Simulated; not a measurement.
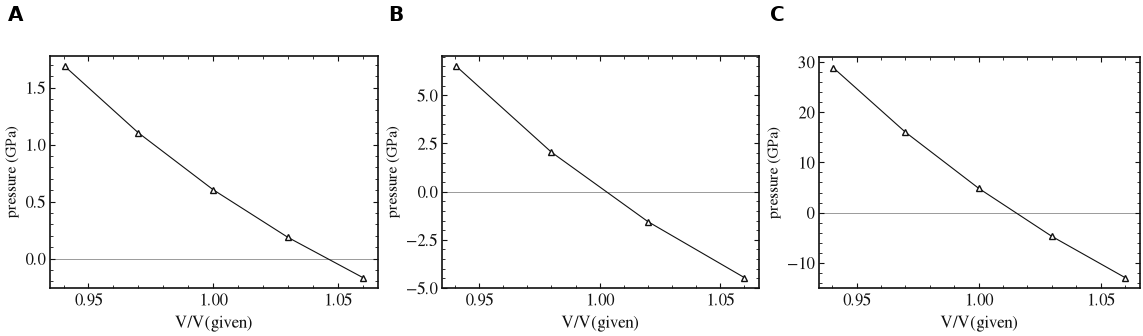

Each panel shows the pressure against V/V(given) for one of these solids: CsBr, Pm-3m (No. 221), 40.5 Å³/atom; TaC, Fm-3m (No. 225), 11.0 Å³/atom; TiTe, P6_3/mmc (No. 194), 21.3 Å³/atom.

Computed with an electronic-structure code: periodic Kohn-Sham DFT of a crystal at fixed atoms, scaled to the stated factor times the given cell; pressure positive in compression. Level: PBE.

Question: Match the panels to the solids.

Answer: A is CsBr (pressure from −0.166 GPa to 1.686 GPa); B is TiTe (pressure from −4.5 GPa to 6.5 GPa); C is TaC (pressure from −12.9 GPa to 28.8 GPa).

For CsBr, limits of the calculation: no spin-orbit coupling on heavy atoms.

For TaC, limits of the calculation: no spin-orbit coupling on heavy atoms.

For TiTe, limits of the calculation: field gradient without spin-orbit coupling on heavy atoms; no gap: field gradients move with the k mesh; no spin-orbit coupling on heavy atoms; the atomic fractions, and in a volume scan the shape, are frozen while scaling, which makes layered, chain and framework solids too stiff.

Run times: 14 timed runs behind this (inputs of 2 to 4 atoms) took 2.6 to 27 s of wall time each (median 4.1 s), on one thread of various AMD EPYC, Arm Neoverse and Intel Xeon processors. The hosts were shared, and the program was a development build.
